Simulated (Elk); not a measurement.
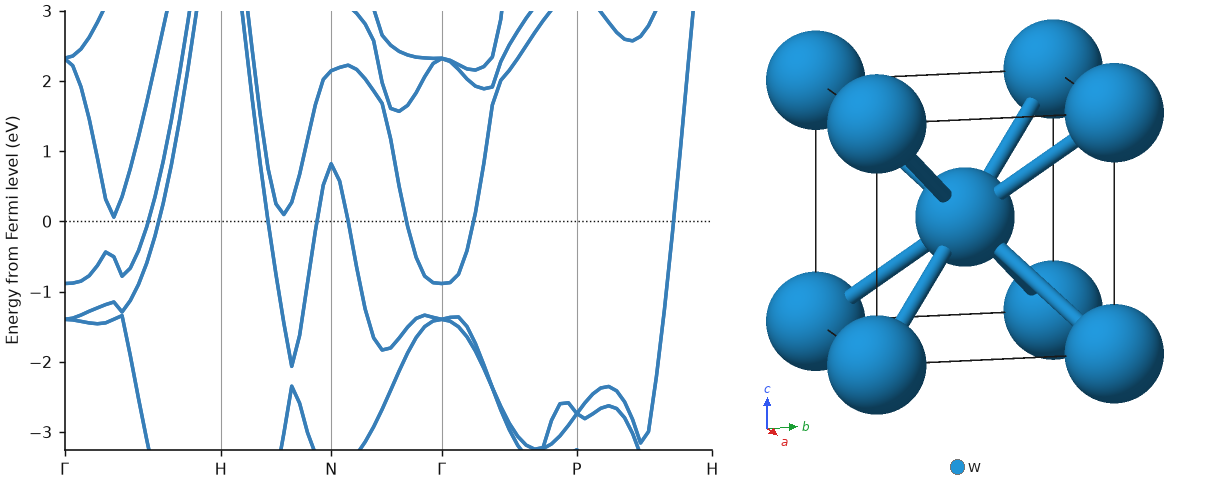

Band structure, beside the structure. Energies are counted from the Fermi level.

Calculation on bcc W, space group Im-3m (No. 229), 1 atom in the primitive cell; cubic a = 3.165 Å.

Method: PBEsol, all-electron APW+lo, spin-orbit coupling, no magnetisation, 12×12×12 k mesh, Fermi-Dirac smearing of 0.05 eV (Elk).

> Is there a gap at the Fermi level?

A metal: bands cross the Fermi level along this path.

> Which levels at Γ lie nearest to the Fermi level?

At Γ the nearest levels lie 0.89 eV below and 2.32 eV above the Fermi level.

Bands are joined in order of energy, so crossings between the computed points show as kinks or gaps.

The PBEsol band structure with spin-orbit coupling behind this took 53 s on 4 threads of Arm Neoverse V2. Launch command: `OMP_NUM_THREADS=4 elk`. The host was shared with other jobs, which can slow a run.
